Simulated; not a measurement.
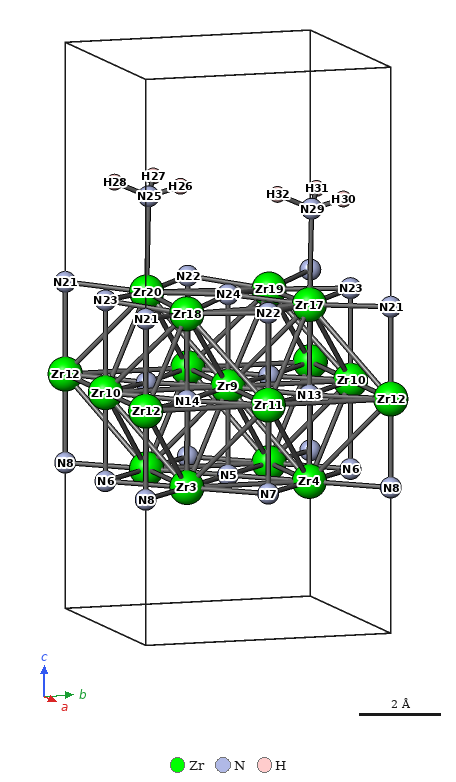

**Figure 1.** The input geometry (ball-and-stick view of the cell of the calculation, with the vacuum cut short, seen slightly off an axis; atoms are numbered from 1 in the order of the input).

**Run report: Zr6H3N7, single-point calculation (part 1 of 2)**

System: Zr6H3N7 (slab, 32 atoms in the cell).
Method: DFT PBE+D3(BJ), scalar-relativistic, plane waves, PAW, no spin polarisation.

The structure derives from an entry of the Crystallography Open Database. It belongs to a series of runs on one base structure; here: the whole at its places in the relaxed adsorbed structure. Figures and captions count atoms from 1; the log counts them from 0 in places.

**The input**
```yaml
crystal:
  lattice:
    - [6.4475937667, 0.0, 0.0]
    - [0.0, 6.4475937667, 0.0]
    - [0.0, 0.0, 24.1646372748]
  atoms:
    - { symbol: Zr, position: [0.25, 0.25, 0.3310622836] }
    - { symbol: Zr, position: [0.25, 0.75, 0.3310622836] }
    - { symbol: Zr, position: [0.75, 0.25, 0.3310622836] }
    - { symbol: Zr, position: [0.75, 0.75, 0.3310622836] }
    - { symbol: "N", position: [0.5, 0.5, 0.3310622836] }
    - { symbol: "N", position: [0.5, 0.0, 0.3310622836] }
    - { symbol: "N", position: [0.0, 0.5, 0.3310622836] }
    - { symbol: "N", position: [0.0, 0.0, 0.3310622836] }
    - { symbol: Zr, position: [0.5000312003, 0.5001470853, 0.4238034954] }
    - { symbol: Zr, position: [0.5000659028, 0.000151676, 0.423808442] }
    - { symbol: Zr, position: [6.11486e-05, 0.5001585385, 0.4238072008] }
    - { symbol: Zr, position: [2.48951e-05, 0.000139052, 0.4238053594] }
    - { symbol: "N", position: [0.7500040961, 0.7500245291, 0.421402165] }
    - { symbol: "N", position: [0.7500423139, 0.2501273255, 0.4219516682] }
    - { symbol: "N", position: [0.2500418724, 0.7501310529, 0.4219555881] }
    - { symbol: "N", position: [0.2500016872, 0.2500177655, 0.4213937854] }
    - { symbol: Zr, position: [0.7500505133, 0.7501569718, 0.5160402455] }
    - { symbol: Zr, position: [0.749965902, 0.2499760147, 0.5127261251] }
    - { symbol: Zr, position: [0.2500051331, 0.7499431132, 0.5127336071] }
    - { symbol: Zr, position: [0.2500434281, 0.2501532975, 0.5160310593] }
    - { symbol: "N", position: [0.0002173153, 0.0002709647, 0.520268282] }
    - { symbol: "N", position: [-9.50685e-05, 0.5001556551, 0.5202720413] }
    - { symbol: "N", position: [0.4998951649, 0.000159437, 0.520276828] }
    - { symbol: "N", position: [0.5002206734, 0.5002710032, 0.5202741856] }
    - { symbol: "N", position: [0.2521718416, 0.2579484336, 0.6163077013] }
    - { symbol: H, position: [0.3727082667, 0.3479532655, 0.63030227] }
    - { symbol: H, position: [0.11739612, 0.3209468338, 0.6314909425] }
    - { symbol: H, position: [0.2685541842, 0.1134080822, 0.6336033283] }
    - { symbol: "N", position: [0.7527850878, 0.7585078993, 0.616322883] }
    - { symbol: H, position: [0.8740833899, 0.8479404085, 0.6301107791] }
    - { symbol: H, position: [0.6186223444, 0.8226362109, 0.6315563434] }
    - { symbol: H, position: [0.7684751841, 0.6141467476, 0.6337650024] }
basis:
  ecutwfc: 420
kpoints:
  mp_grid: { grid: [3, 3, 1] }
hamiltonian:
  xc: pbe
  dispersion: d3bj
scf:
  occupations: { method: gaussian, width: 0.1 }
output:
  forces: true
  eigenvalues: true
  write_density: true
  volumetric_format: npy
efield:
  axis: 3
  dipole_correction: true
  ramp_width: 0.04
```

Command:
```bash
dft run input.yaml --threads 4 --pin off --max-ram 10240MiB --backend cpu --events-out ev --progress --plain --runs-dir out
```

**Log**
```
Engine: dft, aarch64-unknown-linux-gnu
Pseudopotentials: kind: paw
Pseudopotential: Zr, paw, valence charge 12, recommended cutoff 420 eV (normal), Zr.paw
Pseudopotential: N, paw, valence charge 5, recommended cutoff 420 eV (normal), N.paw
Pseudopotential: H, paw, valence charge 1, recommended cutoff 420 eV (normal), H.paw
Functional definition: PBE
  parameter kappa = 0.804
  parameter beta = 0.06672455060314922
  exchange = pbe_x(kappa = kappa, mu = beta*pi^2/3)
  correlation = pbe_c(beta = beta)
Crystal: 32 atoms, lattice volume = 1004.559 Å³
Basis set: ecut = 420 eV, 19565 PW (Γ), exchange–correlation on 90×90×324 points (8 copies of the dense FFT grid, shifted against one another)
Bands: 142, of which v1, the nominal top of the filled ones, is band 110 counted from 1 (109 counted from 0)
Symmetry: 1 space group operations
Space group: P1 (ITA 1), of the structure as read, at distance tolerance 1.0e-4 Å
k-points: 5 of 9 (time reversal used)
Non-local potential: Zr, projectors of the file, l = 0: 3, l = 1: 2, l = 2: 2, l = 3: 2
Non-local potential: N, projectors of the file, l = 0: 2, l = 1: 2, l = 2: 1
Non-local potential: H, projectors of the file, l = 0: 2, l = 1: 1
PAW form: soft (Blöchl's): semilocal exchange-correlation on the pseudo side does not see the compensation charge
PAW one-centre angular grid: Zr, 590 points (default); XC on 64 Gauss nodes
PAW one-centre angular grid: N, 110 points (default); XC on 64 Gauss nodes
PAW one-centre angular grid: H, 110 points (default); XC on 64 Gauss nodes
Initial density: superposition of atomic densities (neutral atoms: chi_scale 0, normalization atom), corrected by the library's trained network
Initial wavefunctions: pseudopotential atomic-orbital guess
Functional: x = pbe(κ = 0.804, μ = 0.2195149727645171), c = pbe(β = 0.06672455060314922)
SCF iter   1: F=—  HF=-55722.668729 eV  |F-HF|=—  |Δ(HF+E_count)|=         —  Δρ=3.31e-3  dr2=3.17e0  ethr=1.77e-3  p=0.171 e·Å  D=3.08e-2 V/Å  ΔV_dip=-0.74 eV  dr2_dipole=2.13e0  V_vac-E_F(+/−)=1.92/2.66 eV  ⟨swp⟩=12.2  Hψ=3784  notcnv=0  defer=3
efield: sawtooth ramp at fractional position 0.9624 (placed from the atoms, in the widest stretch of the axis that holds none; the zero of the levels goes with the place), width 0.0400; the density the first Hamiltonian is built on has a dipole p = 0.171 e·Å; the dipole correction subtracts the counter field D = 3.08e-2 V/Å, which shifts the + side's vacuum level by -0.74 eV against the − side's; the planar-averaged density in the ramp window peaks in size at 4.2e-5 e/Å³
preconditioner: auto → LDOS  [insulator: Δε(μ)=0.264 eV  Ē_g=9.126 eV  σ=0.100 eV  W_gap=0.94  n_scr=156 (ndim 8)  ℏωp=13.0 eV  f_vac=0.596  D(μ)=1.86/eV (n_scr^D=4)  ε∞_Penn≈3.0  β→1.0]
SCF iter   2: F=—  HF=-55722.624051 eV  |F-HF|=—  |Δ(HF+E_count)|=   4.47e-2  Δρ=3.56e-3  dr2=3.34e0  ethr=1.44e-3  p=-0.031 e·Å  D=-5.66e-3 V/Å  ΔV_dip=0.14 eV  dr2_dipole=1.89e0  V_vac-E_F(+/−)=2.35/2.21 eV  ⟨swp⟩=2.2  Hψ=865  notcnv=0  defer=97
SCF iter   3: F=—  HF=-55722.521757 eV  |F-HF|=—  |Δ(HF+E_count)|=   1.02e-1  Δρ=8.75e-4  dr2=3.11e-1  ethr=1.44e-3  p=0.066 e·Å  D=1.18e-2 V/Å  ΔV_dip=-0.29 eV  dr2_dipole=2.05e-1  V_vac-E_F(+/−)=2.21/2.49 eV  ⟨swp⟩=2.0  Hψ=655  notcnv=0  defer=97
SCF iter   4: F=—  HF=-55722.518344 eV  |F-HF|=—  |Δ(HF+E_count)|=   3.41e-3  Δρ=8.04e-4  dr2=1.20e-2  ethr=1.41e-4  p=0.038 e·Å  D=6.76e-3 V/Å  ΔV_dip=-0.16 eV  dr2_dipole=1.20e-3  V_vac-E_F(+/−)=2.25/2.41 eV  ⟨swp⟩=2.0  Hψ=616  notcnv=0  defer=108
SCF iter   5: F=—  HF=-55722.516329 eV  |F-HF|=—  |Δ(HF+E_count)|=   2.01e-3  Δρ=2.10e-4  dr2=1.12e-3  ethr=5.43e-6  p=0.035 e·Å  D=6.25e-3 V/Å  ΔV_dip=-0.15 eV  dr2_dipole=3.43e-4  V_vac-E_F(+/−)=2.26/2.41 eV  ⟨swp⟩=2.0  Hψ=1027  notcnv=0  defer=90
SCF iter   6: F=—  HF=-55722.516328 eV  |F-HF|=—  |Δ(HF+E_count)|=   1.58e-6  Δρ=1.41e-4  dr2=6.09e-4  ethr=5.09e-7  p=0.038 e·Å  D=6.85e-3 V/Å  ΔV_dip=-0.17 eV  dr2_dipole=1.01e-4  V_vac-E_F(+/−)=2.25/2.41 eV  ⟨swp⟩=2.4  Hψ=998  notcnv=0  defer=90
SCF iter   7: F=—  HF=-55722.516381 eV  |F-HF|=—  |Δ(HF+E_count)|=   5.28e-5  Δρ=8.45e-5  dr2=4.15e-4  ethr=2.77e-7  p=0.041 e·Å  D=7.32e-3 V/Å  ΔV_dip=-0.18 eV  dr2_dipole=1.75e-4  V_vac-E_F(+/−)=2.24/2.41 eV  ⟨swp⟩=2.4  Hψ=909  notcnv=0  defer=90
SCF iter   8: F=—  HF=-55722.516371 eV  |F-HF|=—  |Δ(HF+E_count)|=   9.53e-6  Δρ=3.82e-5  dr2=2.98e-5  ethr=1.89e-7  p=0.040 e·Å  D=7.24e-3 V/Å  ΔV_dip=-0.17 eV  dr2_dipole=3.22e-7  V_vac-E_F(+/−)=2.24/2.41 eV  ⟨swp⟩=2.0  Hψ=766  notcnv=0  defer=90
SCF iter   9: F=—  HF=-55722.516489 eV  |F-HF|=—  |Δ(HF+E_count)|=   1.18e-4  Δρ=2.07e-5  dr2=1.10e-5  ethr=1.35e-8  p=0.041 e·Å  D=7.30e-3 V/Å  ΔV_dip=-0.18 eV  dr2_dipole=5.57e-6  V_vac-E_F(+/−)=2.23/2.41 eV  ⟨swp⟩=2.6  Hψ=1284  notcnv=0  defer=70
SCF iter  10: F=—  HF=-55722.516490 eV  |F-HF|=—  |Δ(HF+E_count)|=   5.47e-7  Δρ=9.45e-6  dr2=3.09e-6  ethr=5.02e-9  p=0.041 e·Å  D=7.40e-3 V/Å  ΔV_dip=-0.18 eV  dr2_dipole=2.11e-6  V_vac-E_F(+/−)=2.23/2.41 eV  ⟨swp⟩=2.6  Hψ=899  notcnv=0  defer=70
SCF iter  11: F=—  HF=-55722.516490 eV  |F-HF|=—  |Δ(HF+E_count)|=   3.36e-7  Δρ=5.60e-6  dr2=7.73e-7  ethr=1.40e-9  p=0.041 e·Å  D=7.47e-3 V/Å  ΔV_dip=-0.18 eV  dr2_dipole=5.03e-8  V_vac-E_F(+/−)=2.23/2.41 eV  ⟨swp⟩=2.6  Hψ=900  notcnv=0  defer=70
SCF iter  12: F=—  HF=-55722.516490 eV  |F-HF|=—  |Δ(HF+E_count)|=   1.38e-8  Δρ=1.92e-6  dr2=1.31e-7  ethr=3.52e-10  p=0.042 e·Å  D=7.52e-3 V/Å  ΔV_dip=-0.18 eV  dr2_dipole=4.25e-10  V_vac-E_F(+/−)=2.23/2.41 eV  ⟨swp⟩=2.6  Hψ=915  notcnv=0  defer=70
SCF iter  13: F=-55722.516490 eV  HF=-55722.516490 eV  |F-HF|=4.90e-8  |Δ(HF+E_count)|=   6.29e-9  Δρ=1.28e-6  dr2=1.84e-8  ethr=4.55e-11  p=0.042 e·Å  D=7.54e-3 V/Å  ΔV_dip=-0.18 eV  dr2_dipole=3.69e-9  V_vac-E_F(+/−)=2.23/2.41 eV  ⟨swp⟩=24.2  Hψ=3753  notcnv=0
SCF 1 converged in 13 iterations: F = -55722.516490 eV  dr2 = 1.84e-8
  greatest PAW one-centre occupation: 0.996 electrons in one spin orbital (limit 2), on the Zr atom at site 8 (counted from 0), in its partial waves of l = 0
```

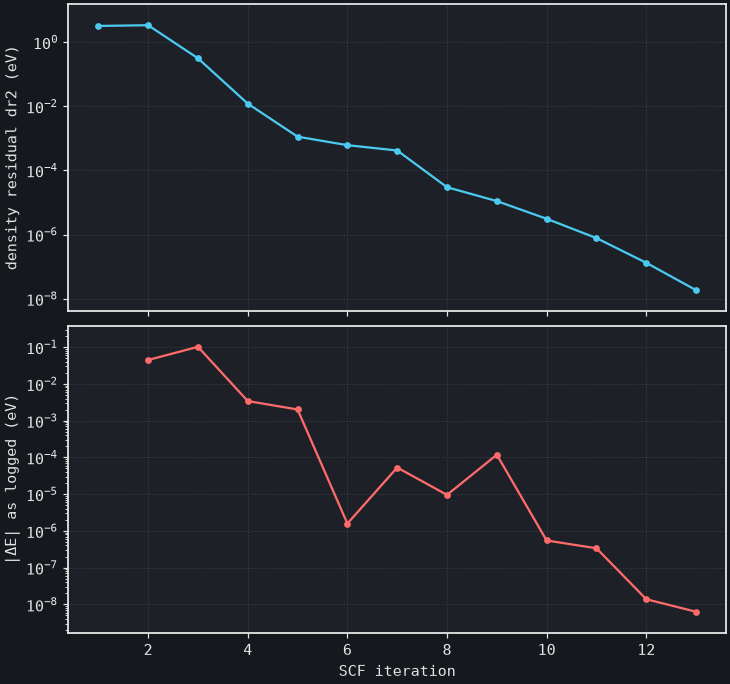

**Figure 2.** Convergence of the self-consistent field: density residual dr2 and size of the energy change against the SCF iteration. The residual falls almost steadily, with no more than small rises.

```
SCF converged after 13 iterations
Free energy (F): -55722.516490 eV
Harris-Foulkes:  -55722.516490 eV  (|F-HF|=4.90e-8)
Internal energy: -55722.487401 eV  (E = F + TS)
E sigma→0 (E₀):  -55722.501946 eV
Entropy (-TS):   -0.029089 eV (-0.909 meV/atom)
Fermi energy:    3.839797 eV
Dipole field:    D = 0.007574 V/Å  (p = 0.042048 e·Å, saw-weighted, corrected)
Work function:   Φ+ = 2.2290 eV   Φ− = 2.4120 eV
Levels:          The Fermi level and band energies are counted from a zero that moves with the ramp; work functions are not
--- Per-component energies (eV) ---
  E_band       = -3244.005256
  E_kinetic    = 5933.810192
  E_local      = -210369.012801  (includes V_loc(G=0)·N_el)
  E_nonlocal   = 1583.399651
  E_hartree    = 102141.372364
  E_xc         = -2852.824526
  E_vxc        = -3453.793968  (∫ρ·V_xc dr)
  E_paw        = -37223.726188  (= ΣΔE_a)
  E_vpaw       = -1222.914880  (= ΣTr[D̂ρ^β])
  E_aug_tail   = -0.006108  (compensation charges beyond the density's cutoff)
  E_efield     = 0.000159  (sawtooth field / dipole correction)
  E_vefield    = 1.792642  (∫n·V_field dr)
  E_ewald      = 85072.041407
  E_disp       = -7.541552  (pairwise vdW)
  E_smearing   = -0.029089  (= −TS)
  E_closure    = 0.000000  (closes the sum)
  Σ components = -55722.516490   (vs F -55722.516490, Δ=0.00e0)
--- Forces (eV/Å), atoms counted from 1 ---
  atom   1  Zr     0.00198203     0.00665333     1.35544518
  atom   2  Zr     0.00127367     0.00491351     1.39087888
  atom   3  Zr     0.00192939     0.00463725     1.39064061
  atom   4  Zr     0.00242254     0.00689511     1.35633616
  atom   5  N     -0.00588886    -0.00402519    -1.37338999
  atom   6  N      0.00411964    -0.00106254    -1.37303662
  atom   7  N      0.00413001    -0.00098789    -1.37346274
  atom   8  N     -0.00588032    -0.00411964    -1.37330558
  atom   9  Zr    -0.00111463    -0.00165966     0.00098877
  atom  10  Zr    -0.00027704    -0.00125812     0.00025689
  atom  11  Zr     0.00008267    -0.00131351     0.00060970
  atom  12  Zr    -0.00060430    -0.00150437     0.00060119
  atom  13  N      0.00037393     0.00083030    -0.00056113
  atom  14  N      0.00008792     0.00116898    -0.00052508
  atom  15  N      0.00032720     0.00078920    -0.00058877
  atom  16  N      0.00064975     0.00137697     0.00050675
  atom  17  Zr     0.00124192     0.00214613    -0.00012833
  atom  18  Zr    -0.00025868    -0.00183304     0.00154669
  atom  19  Zr    -0.00164738    -0.00042652    -0.00018595
  atom  20  Zr     0.00080755     0.00223767     0.00039024
  atom  21  N     -0.00107302    -0.00123004    -0.00073883
  atom  22  N      0.00114915     0.00046560    -0.00063431
  atom  23  N      0.00197687     0.00008348    -0.00105594
  atom  24  N     -0.00137408    -0.00129982    -0.00040062
  atom  25  N     -0.00150263    -0.00166299    -0.00131434
  atom  26  H     -0.00000562    -0.00223792     0.00100999
  atom  27  H     -0.00140805     0.00046139     0.00122794
  atom  28  H      0.00150170    -0.00145225    -0.00027043
  atom  29  N     -0.00126736    -0.00096085    -0.00202306
  atom  30  H     -0.00053944    -0.00204614     0.00180702
  atom  31  H     -0.00135648    -0.00070053     0.00082255
  atom  32  H      0.00013875    -0.00288515    -0.00124995
  max |Σ_I F_I| component: 1.97e-4 eV/Å
--- Band table (eV; the first three rows and the last of 5) ---
```

The PBE+D3(BJ) single point behind this (32 atoms in its input) took 35 s of wall time on 4 threads of Arm Neoverse V1, with a peak memory of 2.7 GiB. The host was shared, so the time is rough. The program was a development build.
